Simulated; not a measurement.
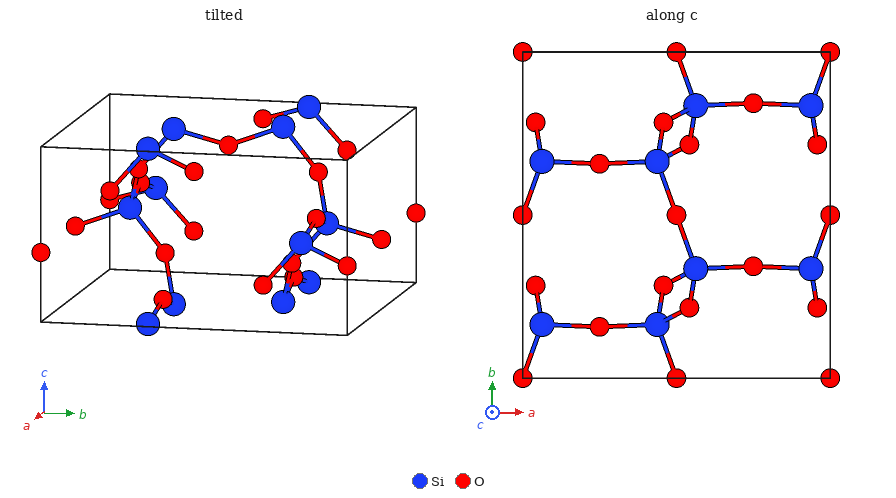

We look at a ball-and-stick model of the crystal slightly off an axis and along the c axis. Thin lines show the conventional unit cell, with boundary atoms drawn in all their periodic places.

What structure is drawn here?

The structure is one of SiO$_{2}$. Its lattice is base-centred orthorhombic, its space group Ama2 (No. 40). Content of the cell: 8 Si, 16 O (Z = 8). The coordination shell of Si holds four O in a tetrahedral arrangement. Each O is bonded to two Si in a bent arrangement. The bonds build a three-dimensional framework.

The initial geometry was a structure listed in the Materials Project. The geometry was optimised with the program, DFT r2SCAN, scalar-relativistic, plane waves, PAW.

Time and hardware: a run of the r2SCAN cell relaxation behind this (12 atoms in its input) needed 1.8 min on 2 threads of Intel Xeon Platinum 8375C (Ice Lake), with a peak memory of 1 GiB. The host was shared with other jobs. The program was a development build.
